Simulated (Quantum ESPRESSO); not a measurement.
**Energy of AlNi along an even scaling of the cell**

System: AlNi (Pm-3m, 2 atoms in the cell).
Method: Kohn-Sham DFT of a periodic cell, PBE with D3(BJ), PseudoDojo 0.4.1 SR PBE standard, spin-polarised (Quantum ESPRESSO 7.5).

The 7 runs differ only in the geometry, by an even scaling of the cell at fixed fractional positions. The structure derives from an entry of the Crystallography Open Database.

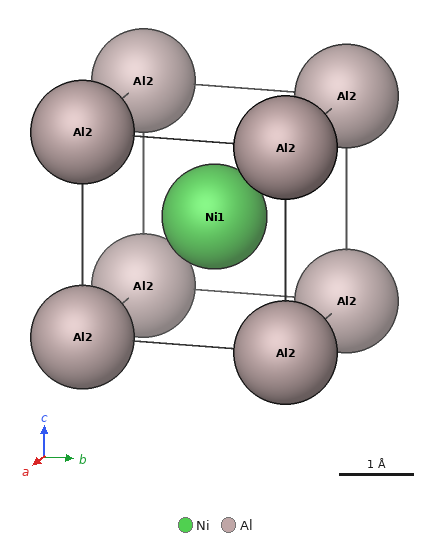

Figure 1. The structure of run 4 (spheres-only view of the cell of the calculation, seen slightly off an axis; atoms are numbered from 1 in the order of the input).

## Input of run 4
```
&CONTROL
  calculation = 'scf'
  prefix = 'pwscf'
  outdir = './tmp'
  pseudo_dir = './pseudo'
  tprnfor = .true.
  tstress = .true.
  disk_io = 'nowf'
/
&SYSTEM
  ibrav = 0
  nat = 2
  ntyp = 2
  ecutwfc = 98
  nbnd = 20
  occupations = 'smearing'
  smearing = 'fd'
  degauss = 0.00367493
  nspin = 2
  starting_magnetization(1) = 0.0556
  starting_magnetization(2) = 0
  vdw_corr = 'grimme-d3'
  dftd3_version = 4
/
&ELECTRONS
  conv_thr = 4d-10
  electron_maxstep = 120
  mixing_beta = 0.3
/
ATOMIC_SPECIES
Ni    58.6934 Ni.upf
Al    26.9815 Al.upf
CELL_PARAMETERS angstrom
   2.8810000000    0.0000000000    0.0000000000
   0.0000000000    2.8810000000    0.0000000000
   0.0000000000    0.0000000000    2.8810000000
ATOMIC_POSITIONS crystal
Ni     0.5000000000    0.5000000000    0.5000000000
Al     0.0000000000    0.0000000000    0.0000000000
K_POINTS automatic
9 9 9 0 0 0
```

Command:
```bash
OMP_NUM_THREADS=1 pw.x -in pw.in > pw.out
```

Run 6 differs from it as follows:
```diff
-   2.8810000000    0.0000000000    0.0000000000
-   0.0000000000    2.8810000000    0.0000000000
-   0.0000000000    0.0000000000    2.8810000000
+   2.9189122424    0.0000000000    0.0000000000
+   0.0000000000    2.9189122424    0.0000000000
+   0.0000000000    0.0000000000    2.9189122424
```

## Results, with one run withheld

```tsv
run	volume per atom (Å³)	free energy per atom, from the lowest run given (meV)	pressure (GPa)
1	11.239	11.78	8.01
2	11.478	2.95	3.84
3	11.717	0.00	0.11
4	11.956	2.34	−3.24
5	12.196	9.41	−6.24
6	12.435	?	?
7	12.674	35.77	−11.29
```

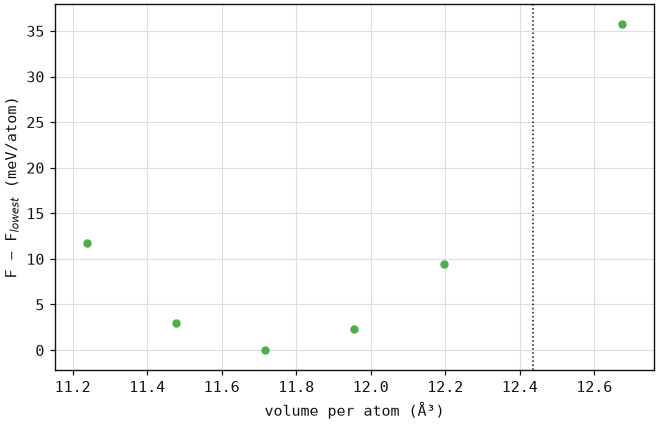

Figure 2. Free energy per atom of the runs given; the dotted line marks run 6.

What should run 6 give?

A cubic polynomial in V^(−2/3) (the Birch–Murnaghan form), fitted to the 6 runs given, misses them by at most 0.01 meV per atom. With x = V^(−2/3) − 0.19227 Å⁻², it reads F = 0.81647 − 1108.6 x + 3.7628e+05 x² + 4.1996e+05 x³ (meV per atom). At run 6 it gives 20.70 meV per atom, and the run itself gives 20.70. The slope of the fit gives a pressure −dF/dV of −8.88 GPa there, and the run prints −8.91 GPa. The fit has its minimum at 11.727 Å³ per atom, where V d²F/dV² gives 172 GPa: the bulk modulus at this level, since symmetry fixes the shape and the positions.

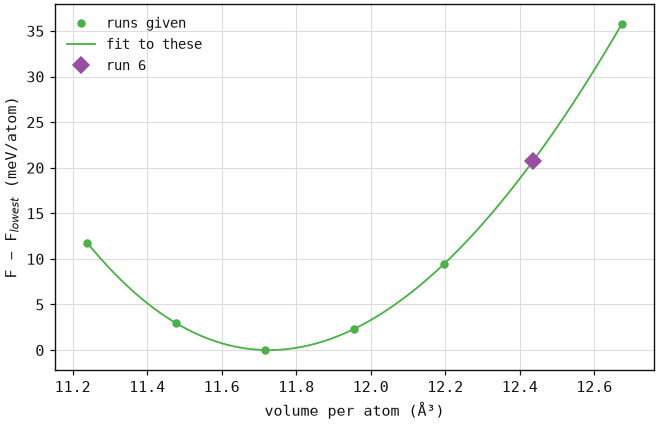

Figure 3. The fit and the withheld run.

## Some lines of the output (run 6)
```
[...]
     total energy              =    -340.36797456 Ry
     total energy              =    -340.36799777 Ry
     total energy              =    -340.36844375 Ry
     total energy              =    -340.36846790 Ry
     total energy              =    -340.36849742 Ry
     total energy              =    -340.36849576 Ry
     total energy              =    -340.36849821 Ry
     total energy              =    -340.36849828 Ry
     total energy              =    -340.36849834 Ry
     the Fermi energy is    13.4827 ev
!    total energy              =    -340.36849834 Ry
     The total energy is F=E-TS. E is the sum of the following terms:
     Computing stress (Cartesian axis) and pressure
          total   stress  (Ry/bohr**3)                   (kbar)     P=      -89.06
```

Time and hardware: 7 timed runs behind this (PBE+D3(BJ) single point; inputs of 2 atoms) took 46 to 50 s of wall time each (median 48 s), on one thread of Arm Neoverse V2. The hosts were shared with other jobs.
